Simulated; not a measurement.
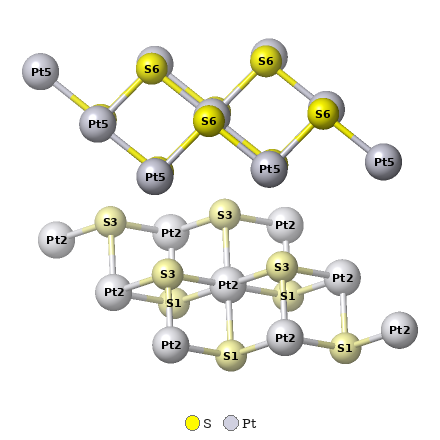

The system is a bilayer of two PtS₂ sheets (1T type), the upper one turned by 180 degrees about the normal (6 atoms in the cell); the picture shows the structure at the first grid point; the lower layer is drawn fainter. The upper layer of a bilayer is slid over the lower one; relaxed at each slide: nothing; the origin of the map has S4 above S3; the distance between the facing planes is held at 3.84 Å. Places are given modulo a cell vector. The map is drawn in real space over the plane of the slide. The grid has 6 × 6 points; 7 points were computed and 29 follow by symmetry. Energies: mJ/m², counted from the lowest grid point. At a held distance the lowest stacking need not be the one that binds best once the distance relaxes. All numbers below come from DFT PBE+D3(BJ), scalar-relativistic, plane waves, PAW. Settings: cutoff 420 eV, k-mesh 9×9×1, gaussian smearing 0.05 eV, no spin polarisation.

Its coordinates:

```yaml
crystal:
  lattice:
    - [3.54153, 0.00000, 0.00000]
    - [-1.77076, 3.06705, 0.00000]
    - [0.00000, 0.00000, 22.46706]
  atoms:
    - { symbol: S, position: [0.66668, 0.33335, 0.20029] }
    - { symbol: Pt, position: [0.00000, 0.00000, 0.25557] }
    - { symbol: S, position: [0.33333, 0.66667, 0.31083] }
    - { symbol: S, position: [0.33333, 0.66667, 0.48175] }
    - { symbol: Pt, position: [0.00002, 0.00002, 0.53702] }
    - { symbol: S, position: [0.66668, 0.33335, 0.59229] }
```

Range: slide of the upper layer along the first cell vector from 0.000 to 0.833; slide of the upper layer along the second cell vector from 0.000 to 0.833.

What will the energy surface look like?

Answer. The lowest grid point is at (2/6, 4/6) of the cell vectors; the map holds 2 wells of about this depth. The highest grid point, (0/6, 0/6) of the cell vectors, lies 23.9 mJ/m² above the lowest. On the interpolated surface the easiest way out of the lowest well to a well of about the same depth near (4/6, 2/6) of the cell vectors passes a barrier of about 2.2 mJ/m². Facing atoms of the upper layer at the lowest point: S above S of a deeper plane, the Pt behind them above S; at the highest: S above S, the Pt behind them above Pt.

```csv
"second ↓, first →",0/6,1/6,2/6,3/6,4/6,5/6
5/6,18.3,10.1,2.4,2.4,10.1,18.3
4/6,7.4,2.4,0.0,2.4,7.4,10.1
3/6,2.2,2.4,2.4,2.2,2.4,2.4
2/6,7.4,10.1,7.4,2.4,0.0,2.4
1/6,18.3,18.3,10.1,2.4,2.4,10.1
0/6,23.9,18.3,7.4,2.2,7.4,18.3
```

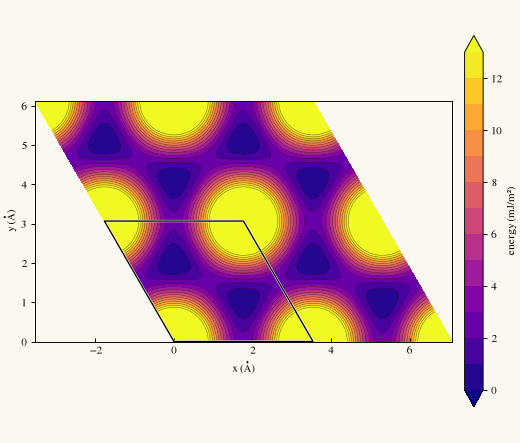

The picture shows filled contours, the outline of one cell of the 2 × 2 shown, one colour for all values above the top of the scale. Between grid points the surface is interpolated.

Each point was launched as `dft run input.yaml --threads 1 --pin off --max-ram 3072MiB --backend cpu --events-out ev --progress --plain --runs-dir out`. Time for the 7 points that were run: 6.4 min on 1 thread of Arm Neoverse N1, with other jobs on the host.

PAW datasets: the set soft_1.
